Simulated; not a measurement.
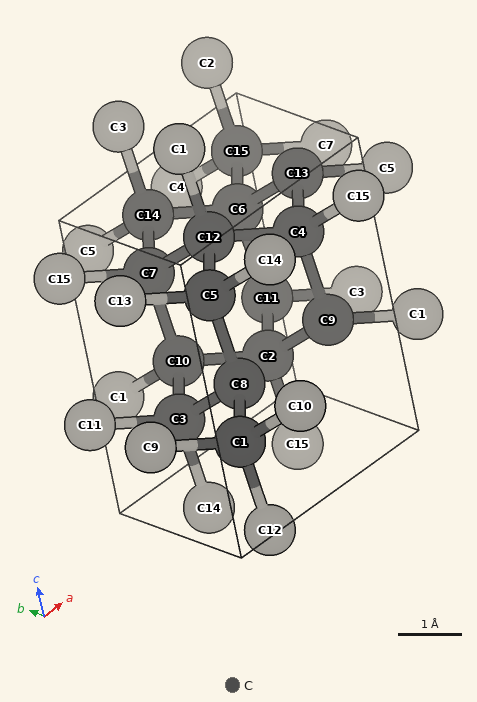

**Figure 1.** The input geometry (ball-and-stick view of the cell of the calculation, seen slightly off an axis; neighbours outside the cell are drawn fainter; atoms are numbered from 1 in the order of the input).

## Run report: C, geometry relaxation

System: C (defect cell, 15 atoms in the cell).
Method: DFT, PBE, plane waves, PAW, no spin polarisation.

The structure derives from an entry of the Crystallography Open Database. The run did not end well. Figures and captions count atoms from 1; the log counts them from 0 in places.

### Input
```yaml
crystal:
  lattice:
    - [-3.571475064, -3.571475064, 0.0]
    - [0.0, -3.571475064, 3.571475064]
    - [-3.571475064, 0.0, 3.571475064]
  atoms:
    - { symbol: C, position: [0.25, 0.25, 0.25] }
    - { symbol: C, position: [0.75, 0.75, 0.25] }
    - { symbol: C, position: [0.25, 0.75, 0.25] }
    - { symbol: C, position: [0.75, 0.25, 0.75] }
    - { symbol: C, position: [0.25, 0.25, 0.75] }
    - { symbol: C, position: [0.75, 0.75, 0.75] }
    - { symbol: C, position: [0.25, 0.75, 0.75] }
    - { symbol: C, position: [0.375, 0.375, 0.375] }
    - { symbol: C, position: [0.875, 0.375, 0.375] }
    - { symbol: C, position: [0.375, 0.875, 0.375] }
    - { symbol: C, position: [0.875, 0.875, 0.375] }
    - { symbol: C, position: [0.375, 0.375, 0.875] }
    - { symbol: C, position: [0.875, 0.375, 0.875] }
    - { symbol: C, position: [0.375, 0.875, 0.875] }
    - { symbol: C, position: [0.875, 0.875, 0.875] }
basis:
  ecutwfc: 420
kpoints:
  mp_grid: { grid: [4, 4, 4] }
hamiltonian:
  xc: pbe
scf:
  occupations: { method: gaussian, width: 0.05 }
  max_iter: 1
output:
  forces: true
  eigenvalues: true
  stress: true
relax:
  adjacent_minimum: "off"
  f_tol: 0.02
  max_steps: 50
```

Machine: 4 threads of Intel Xeon (Sapphire Rapids), 64 GiB of memory available, shared host.

Command:
```bash
dft run input.yaml --threads 4 --pin off --max-ram 9216MiB --backend cpu --events-out ev --progress --plain --runs-dir out
```

### The program's output
```
Warning: output.stress: scf.convergence.dr2_threshold = 1e-7 eV (the SCF's general default) is looser than the 1.5e-9 eV advised for a printed stress (1e-10 eV for each atom of the cell: 15). What an SCF threshold leaves in a stress goes as its square root, and in the free energy as the threshold itself, and one threshold admits the most on a small cell: of the crystals measured, under no hybrid functional and no lock of the moments, on runs that ended without the residual-converged pass, on stresses that held no estimate of that error, the worst erred by over 100 MPa in a component at 1e-7 eV an atom and by under 5 at 1e-10. Every solve of this run answers to scf.convergence.dr2_threshold, and the tensor of one is reported: a single SCF on the reported geometry and on this run's grids (its basis.xc_grid and basis.ecutrho_ratio typed), with scf.convergence.dr2_threshold at 1.5e-9 eV or tighter, prints it and tightens no other solve. Else set scf.convergence.dr2_threshold to 1.5e-9 eV or tighter. The threshold is an SCF's pass mark: one that does not reach it within its budget of iterations ends unconverged, or closes short of it on a stop that the run arms, and scf.convergence.dr2_threshold's page says what that costs each kind of run
The last accepted step is kept in [file] (removed where the run ends without a failure and the disk answers)
Engine: dft, x86_64-unknown-linux-gnu
Pseudopotentials: kind: paw
Pseudopotential: C, paw, valence charge 4, recommended cutoff 420 eV (normal), C.paw
Functional definition: PBE
  parameter kappa = 0.804
  parameter beta = 0.06672455060314922
  exchange = pbe_x(kappa = kappa, mu = beta*pi^2/3)
  correlation = pbe_c(beta = beta)
Crystal: 15 atoms, lattice volume = 91.111 Å³
Basis set: ecut = 420 eV, 1807 PW (Γ), exchange–correlation on 72×72×72 points (8 copies of the dense FFT grid, shifted against one another)
Bands: 45, of which v1, the nominal top of the filled ones, is band 30 counted from 1 (29 counted from 0)
Symmetry: 24 space group operations
Space group: F-43m (ITA 216), of the structure as read, at distance tolerance 4.5e-5 Å
k-points: 8 of 64 (time reversal used)
Non-local potential: C, projectors of the file, l = 0: 2, l = 1: 2, l = 2: 1
PAW form: soft (Blöchl's): semilocal exchange-correlation on the pseudo side does not see the compensation charge
PAW one-centre angular grid: C, 110 points (default); XC on 64 Gauss nodes
Initial density: superposition of atomic densities (neutral atoms: chi_scale 0, normalization atom), corrected by the library's trained network
Initial wavefunctions: pseudopotential atomic-orbital guess
Functional: x = pbe(κ = 0.804, μ = 0.2195149727645171), c = pbe(β = 0.06672455060314922)
SCF iter   1: F=—  HF=-3756.180926 eV  |F-HF|=—  |Δ(HF+E_count)|=         —  Δρ=6.52e-3  dr2=1.98e-2  ethr=1.77e-3  ⟨swp⟩=9.9  Hψ=3770  notcnv=0
preconditioner: auto → Resta (q_TF=auto, 2.545 Å⁻¹)  ε∞=4.5  [insulator: Δε(μ)=0.086 eV  Ē_g=16.000 eV  σ=0.050 eV  W_gap=0.77  n_scr=26 (ndim 8)  ℏωp=30.1 eV  f_vac=0.000  D(μ)=3.82/eV (n_scr^D=26)  ε∞_Penn≈4.5]
Error: did not converge after 1 iterations: dr2 = 1.98e-2 (threshold 1.00e-5), under the density mixer `msr1`, which `scf.mixing.algorithm: auto` chose by the deck's other keys (type `scf.mixing.algorithm: msr1` to keep it); raise `scf.max_iter`, which need not help a stalled SCF, or adjust the mixing (`scf.mixing`) or, under a smearing, its width (`scf.occupations.width`, in either direction: another width is another result); this SCF holds its density and magnetisation to the symmetry operations that it keeps, and cannot end on a state that breaks one of them: if the state sought breaks one, re-run with `crystal.symmetry.detect: false`, without `crystal.symmetry.time_reversal: true`, on a non-collinear deck whose state breaks time reversal, with `crystal.symmetry.time_reversal: false` beside it (there exact exchange or a DFT+U term alone can polarise the run; a magnetic state wants starting moments), where the deck allows it (that run may end on another state, and need not converge either); this run sums exchange and correlation on more points than the dense box has (`basis.xc_grid`), where a deck that converges on the dense box may not converge: try another level (where the key is left out runs that use forces, runs that use the stress, dielectric runs by a finite field, finite-displacement phonons, runs of phonons.displacement_patterns under a GGA or a meta-GGA, phonons by method: dfpt, dielectric runs by the response, runs on support functions, runs on PAW files under a meta-GGA or a hybrid on one, runs at kind: all_electron or under a hybrid on a GGA, runs under a text's formulas of a gradient, and runs on PAW files that evaluate rPW86 or Becke's exchange or LYP's correlation can take a finer level, which can go by the root key accuracy; a number is taken as typed), or, where it is served, `1`, the dense box, on which forces and the stress change with where the atoms sit on the grid; a lower level also moves a field's Born charges, by the response (dielectric, § Limitations, in the input reference) or by a finite field; under a meta-GGA, try another mixer (`scf.mixing.algorithm: anderson` or `broyden`); mind that the stability of the state on which such a run converges can go unchecked at the default of `scf.lower_state_search`; see `basis.xc_grid`, Limitations — the other mixer that `auto` picks from is left to try (`scf.mixing.algorithm: broyden`); it can need more iterations, either can converge an SCF that the other leaves open, and the two can end on different states; the input reference at `scf.mixing.algorithm` says more, and from which start to try it
```

### Outcome

| quantity | value |
| --- | --- |
| outcome | not converged |
| wall time | 0.55 s (CPU time 1.6 s) |
| peak memory | 0.37 GiB |

### What went wrong

This input holds a deliberate fault: too few SCF iterations. The cap is below what the field needs. The run did not converge: “did not converge after 1 iterations: dr2 = 1.98e-2 (threshold 1.00e-5), under the density mixer `msr1`, which `scf.mixing.algorithm: auto` chose by the deck's other keys (type `scf.mixing.algorithm: msr1` to keep it) …” Its last values aren't those of a finished run. The program warns: the SCF threshold is looser than advised for the printed stress.
